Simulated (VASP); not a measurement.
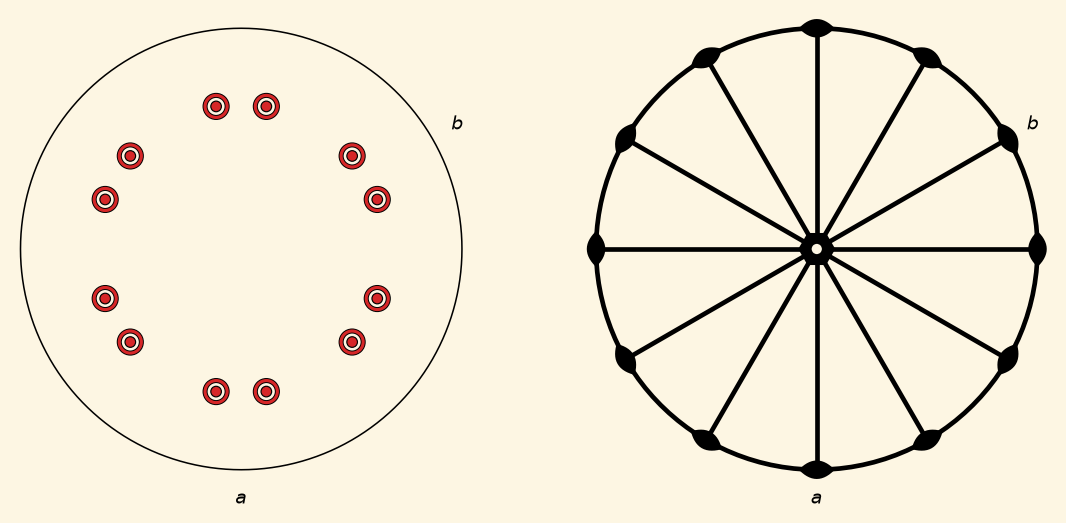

Stereographic projection: filled dots lie in the upper hemisphere, open rings in the lower; heavy lines are mirror planes (a heavy rim: a mirror in the plane of the page); lens, triangle, square and hexagon are 2-, 3-, 4- and 6-fold axes, a lens in an open square is −4, a triangle in an open hexagon −6; thin dashed diameters join the ends of axes that lie in the page; a small open circle marks inversion. The c axis points at the viewer. Left: one general form; right: the symmetry elements. Computed from the symmetry operations of a computed or model structure of composition LaCu5.

Which point group is this?

6/mmm (D6h), order 24, hexagonal system: one sixfold axis, six twofold axes, seven mirror planes, an inversion centre.

Which physical properties does it allow?

It is centrosymmetric, so neither piezoelectric nor pyroelectric; it is not chiral.

Run time: the PBE single point behind this (6 atoms in its input) took 9.2 min (wall time) on one MPI rank of AMD EPYC 7571. Launch command: `mpirun -np 1 vasp_std > vasp.out`. The host was shared, so the time is rough.
